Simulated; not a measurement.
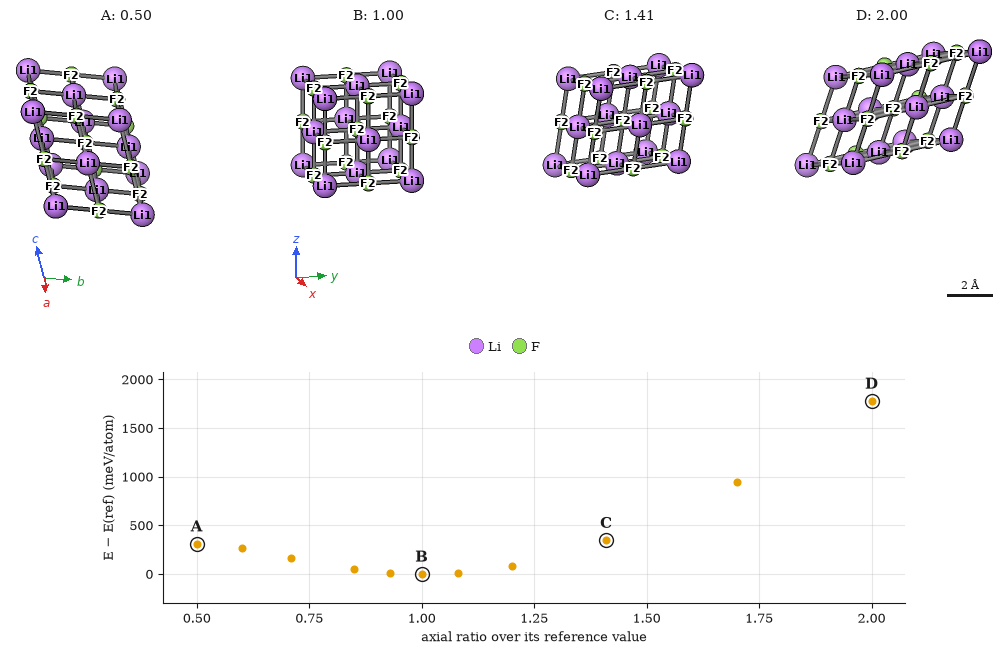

A scan of solid LiF (Fm-3m): the ratio of the cell's length along [111] to its lengths across, counted as 1 for the reference, is changed at fixed volume (a trigonal path), with the atoms kept at their fractional coordinates. x, y and z are the Cartesian axes of the input. The lettered frames are marked on the plot. The picture is a ball-and-stick view of the conventional cell (4 times the calculation's cell), seen slightly off an axis. Lengths and directions refer to the drawn axes.

These are results of DFT r2SCAN, scalar-relativistic, plane waves, PAW, not measurements. (plane-wave cutoff 500 eV; k-point mesh 12 × 12 × 12; occupations gaussian; smearing width 0.05 eV; no spin polarisation). Energies (free energies at the smearing named) are counted from the cell as listed in its source, which wasn't relaxed.

Q: What does the scan show?

A: The lowest computed point lies at the relative ratio 1.00 (0 meV/atom). The end points stand at 310 meV/atom (0.50) and 1777 meV/atom (2.00). The unrelaxed reference is under a pressure of −2.1 GPa. The distortion takes the space group from Fm-3m to R-3m, except for Pm-3m at 0.50. At the relative ratio 2.00 the cell of the drawing goes a 4.028 → 4.521 Å, b 4.028 → 4.521 Å, c 4.028 → 4.521 Å, α 90.0° → 60.0°, β 90.0° → 60.0°, γ 90.0° → 60.0°.

The computed points:

```csv
axial ratio over its reference value,E − E(ref) (meV/atom)
0.50,310
0.60,270
0.71,168
0.85,49
0.93,11
1.00,0
1.08,14
1.20,86
1.41,346
1.70,942
2.00,1777
```

Cost: 11 of the runs behind this (r2SCAN single point; inputs of 2 atoms) took 1.7 to 4.7 s of wall time each (median 3.6 s), on one thread of Arm Neoverse V2. Launch command: `dft run input.yaml --threads 1 --pin off --max-ram 2560MiB --backend cpu --events-out ev --progress --plain --runs-dir out`. The hosts were shared, and the program was a development build.
